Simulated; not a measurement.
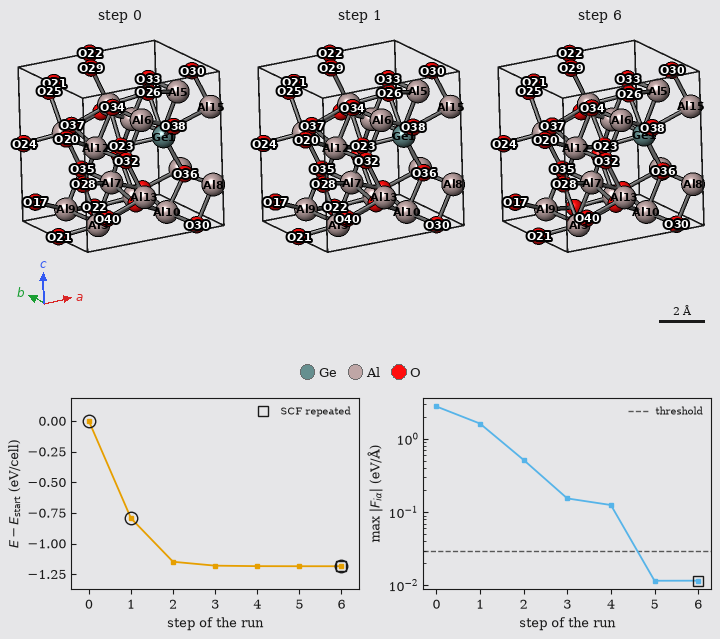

Frames of a relaxation of a defect cell of composition Al₁₅GeO₂₄ (cell charge +1), marked on the history of the run. Style: ball-and-stick. Shown: the cell of the calculation (origin shifted), slightly off an axis.

Theory: DFT PBEsol, scalar-relativistic, plane waves, PAW. Settings: plane-wave cutoff 420 eV; k-point mesh 2 × 2 × 2; occupations gaussian; smearing width 0.02 eV; mesh shifted by (0.5, 0.5, 0.5); no spin polarisation; atoms relaxed in a fixed cell; force threshold 0.03 eV/Å; at most 40 steps.

Question: Describe the path.

Answer: The largest moves, 0.16 Å, are those of O atoms. By element the largest moves are O 0.16 Å, Ge 0.11 Å, Al 0.07 Å. The cell doesn't change. Some distances before and after: Ge–O 2.127 → 1.965 Å, Ge–O 1.962 → 1.853 Å, Al–O 1.910 → 2.007 Å, Al–O 1.835 → 1.887 Å. Among the angles between lasting bonds that change: O–Al–O 91.5° → 83.9°, Al–O–Al 138.7° → 131.7°, O–Al–O 167.7° → 161.1°. Over 5 accepted moves (6 points after the start) the energy falls by 1.185 eV per cell of the calculation. Largest force component: 2.8 eV/Å at the start, 0.012 eV/Å at the end. 1 step only repeated the SCF at the same geometry. From step 0 to 1: O atoms move most (0.07 Å), energy −0.793 eV per cell of the calculation. From step 1 to 6: O atoms move most (0.09 Å), energy −0.392 eV per cell of the calculation.

Limits of the set-up: the periodic images lie only 7.0 Å apart, so the values are limited by the cell's size; the cell is charged, on a uniform background, and energies carry no finite-size correction.

Time and hardware: the PBEsol relaxation behind this (40 atoms in its input) took 18 s on 8 threads of Arm Neoverse V1, with a peak memory of 0.82 GiB. The command was `dft run input.yaml --threads 8 --pin off --max-ram 16384MiB --backend cpu --events-out ev --progress --plain --runs-dir out`. The host was shared, so the time is rough. The program was a development build.
